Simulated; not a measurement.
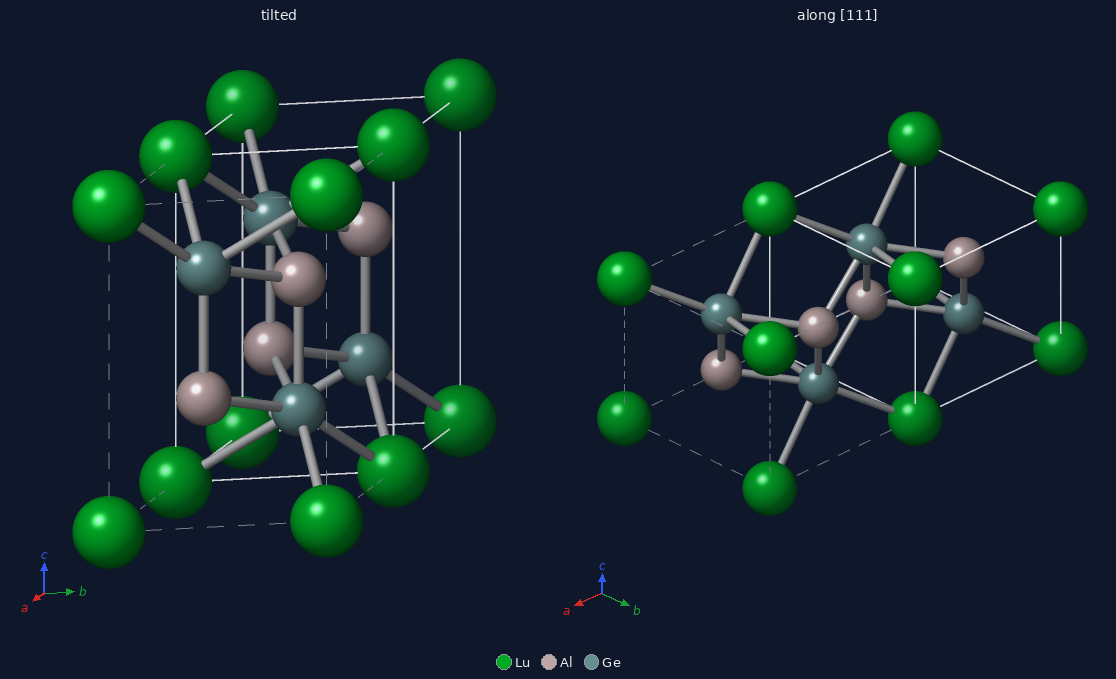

Ball-and-stick representation of a periodic structure, projected slightly off an axis and along [111]. The structure is repeated 2×1×1 times; solid lines mark one conventional unit cell. Cell: a = 4.310 Å, b = 4.310 Å, c = 6.481 Å, α = 90.00°, β = 90.00°, γ = 120.00°.

It has the composition LuAl2Ge2. Its lattice is primitive hexagonal, its space group P-3m1 (No. 164). Among the common structure types it is CaAl₂Si₂ type. Atoms per cell: 5 (1 Lu, 2 Al, 2 Ge). About every Lu there are six Ge in an octahedral arrangement at about 3.0 Å. Al bonds to four Ge in a distorted tetrahedral arrangement at about 2.6 Å. The neighbours of Ge are four Al and three Lu (about 2.6 Å to Al, 3.0 Å to Lu). The bonds build a three-dimensional framework.

The cell started as a structure based on an entry of the Crystallography Open Database. It was relaxed at fixed volume with DFT PBE, scalar-relativistic, plane waves, PAW.

Time and hardware: the PBE fixed-volume relaxation behind this (5 atoms in its input) took 2.4 s on 4 threads of AMD EPYC 9R45 (Zen 5), with a peak memory of 0.56 GiB. The host was shared with other jobs. The program was a development build.
